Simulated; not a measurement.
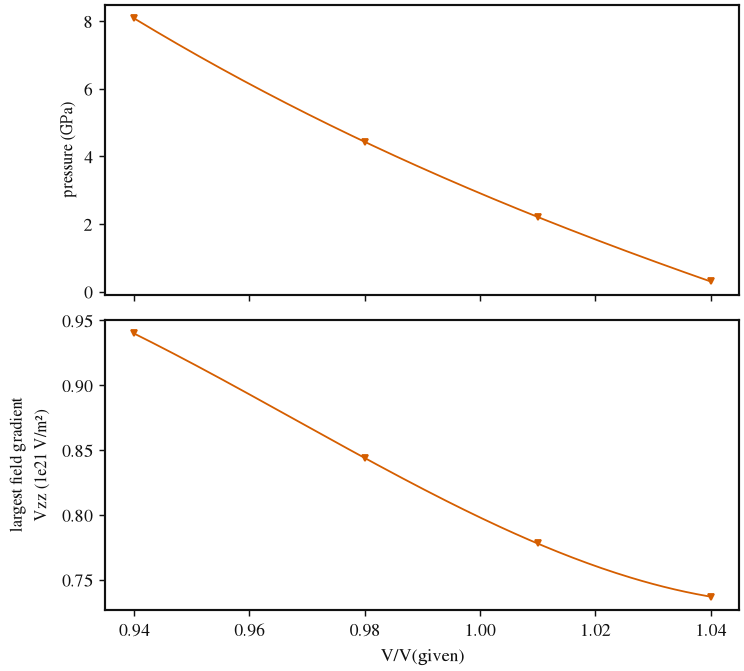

The picture above shows the pressure and largest field gradient Vzz against V/V(given) for Ge, space group P6_3/mmc (No. 194).

Structure:
```xyz
4
Lattice="3.9976 0.0000 0.0000 -1.9988 3.4620 0.0000 0.0000 0.0000 6.5994" Properties=species:S:1:pos:R:3 pbc="T T T"
Ge    1.9988    1.1540    0.4151
Ge    0.0000    2.3080    3.7148
Ge    1.9988    1.1540    2.8846
Ge    0.0000    2.3080    6.1843
```

Calculation: periodic Kohn-Sham DFT of a crystal at fixed atoms, scaled to the stated factor times the given cell; pressure positive in compression. Level: PBE.

method frozen-core PAW; relativity scalar; k mesh 11×11×6; occupations Fermi–Dirac; smearing width 0.05 eV; wave cutoff 420 eV; PAW set soft_2.

V(given) is 22.83 Å³/atom.

Q: What does the pressure do across the range?

A: It falls from 8.085 GPa at V/V(given) 0.94 to 0.302 GPa at 1.04.

Q: How does the largest field gradient Vzz vary with V/V(given)?

A: It falls from 0.940 1e21 V/m² at V/V(given) 0.94 to 0.737 1e21 V/m² at 1.04.

Keep in mind: small gap, it may come from the mesh; the volumes run don't bracket the minimum of the energy, so any equilibrium value is extrapolated; the atomic fractions, and in a volume scan the shape, are frozen while scaling, which makes layered, chain and framework solids too stiff.

Cost: 4 timed runs behind this (inputs of 4 atoms) needed 4.6 to 6.1 s of wall time each, on one thread of Intel Xeon 6975P-C (Granite Rapids). Launch command: `dft run input.yaml --threads 1 --pin off --max-ram 4096MiB --backend cpu --events-out ev --progress --plain --runs-dir out`. The hosts were shared with other jobs. The program was a development build.
